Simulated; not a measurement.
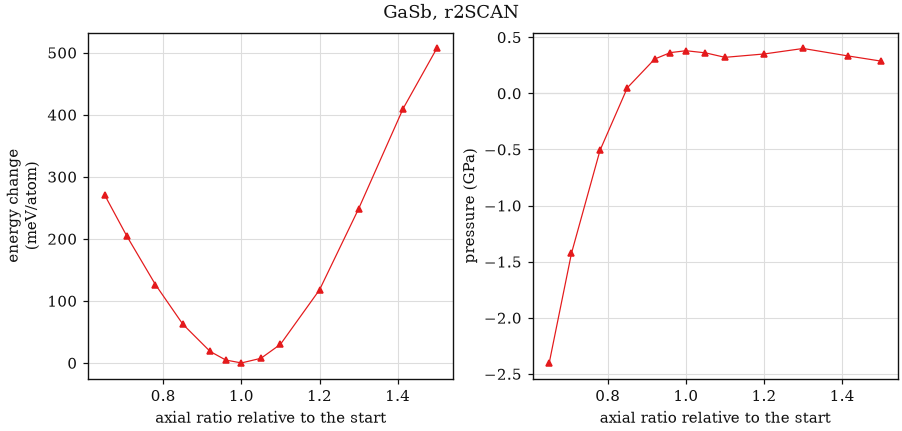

The picture above shows the energy change and pressure against relative axial ratio for GaSb, space group F-43m (No. 216).

The given structure:
```yaml
crystal:
  lattice:
    - [0.00000, 3.05900, 3.05900]
    - [3.05900, 0.00000, 3.05900]
    - [3.05900, 3.05900, 0.00000]
  atoms:
    - { symbol: Ga, position: [0.00000, 0.00000, 0.00000] }
    - { symbol: Sb, position: [0.75000, 0.75000, 0.75000] }
```

Computed with an electronic-structure code: deformation of a crystal at fixed volume, lengths along the axis scaled against those across it, fractional coordinates fixed, by plane-wave density functional theory with PAW datasets, free energies less that of the undisturbed cell, pressure positive in compression; scalar-relativistic. Level: r2SCAN, no spin polarisation.

- wave cutoff: 500 eV
- k mesh: 10×10×10
- occupations: Gaussian
- smearing width: 0.05 eV
- k shift: (0, 0, 0) (mesh steps)
- start: as given
- path: tetragonal
- axis direction: (0, 0, 1) (Cartesian unit vector)

Where does the curve of the energy change have its lowest point?

The lowest computed point is at relative axial ratio 1.000 (0 meV/atom), and no other minimum shows.

What does the pressure do across the range?

It goes from −2.402 GPa at relative axial ratio 0.650 to 0.287 GPa at 1.500, not monotonically, with a high of 0.400 GPa at 1.300, and changes sign near 0.84.

Keep in mind: gap closes along the scan on a mesh chosen for the insulator; reference crystal is not relaxed.

The computed values:

```tsv
axial ratio relative to the start	energy change (meV/atom)	pressure (GPa)
0.650	271	-2.402
0.707	204	-1.425
0.780	126	-0.508
0.850	62	0.050
0.920	18	0.306
0.960	5	0.363
1.000	0	0.380
1.050	7	0.361
1.100	30	0.321
1.200	118	0.351
1.300	248	0.400
1.414	410	0.334
1.500	507	0.287
```

Cost: 13 of the runs behind this (r2SCAN single point; inputs of 2 atoms) needed 26 to 60 s of wall time each (median 42 s), on one thread of Intel Xeon at 2.5 GHz (Skylake/Cascade Lake). Launch command: `dft run input.yaml --threads 1 --pin off --max-ram 2560MiB --backend cpu --events-out ev --progress --plain --runs-dir out`. The hosts were shared, so the times are rough. The program was a development build.
